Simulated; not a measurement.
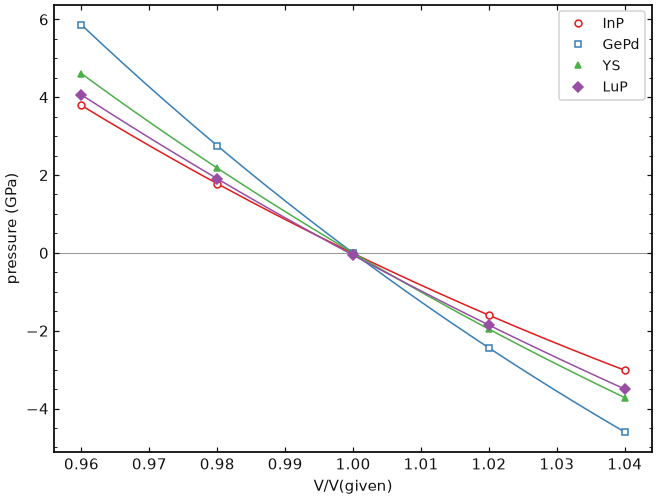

Calculation: plane-wave density functional theory, PAW datasets, Gaussian smearing 0.05 eV: equation of state, the given cell scaled in volume with shape and atoms relaxed at each volume (as far as symmetry leaves them free); third-order Birch-Murnaghan fit. Level: PBEsol, no spin polarisation.

| setting | value |
| --- | --- |
| PAW set | soft_2 |
| wave cutoff | 420 eV |
| k mesh | 10×10×10 |
| symmetry use | detected |

Figure. Pressure against V/V(given), with one curve for each compound, for GePd, InP, LuP and YS (all in space group Fm-3m (No. 225)).

V(given) differs: InP 20.34 Å³/atom, GePd 16.88 Å³/atom, YS 20.34 Å³/atom, LuP 20.22 Å³/atom.

The fitted equilibrium volumes, smallest first, are GePd 16.88, LuP 20.21, InP 20.33, YS 20.34 Å³/atom. The fitted bulk moduli, smallest first, are InP 84, LuP 94, YS 103, GePd 130 GPa. For InP, the pressure falls from 3.788 GPa at V/V(given) 0.96 to −3.017 GPa at 1.04, and changes sign near 1.00. For GePd, the pressure falls from 5.9 GPa at V/V(given) 0.96 to −4.6 GPa at 1.04, and changes sign near 1.00. For YS, the pressure falls from 4.606 GPa at V/V(given) 0.96 to −3.720 GPa at 1.04, and changes sign near 1.00.

Cost: 20 of the runs behind this (PBEsol single point; inputs of 2 atoms) took 0.88 to 3.5 s of wall time each (median 1 s), on 4 threads (processor not recorded). The program was a development build.
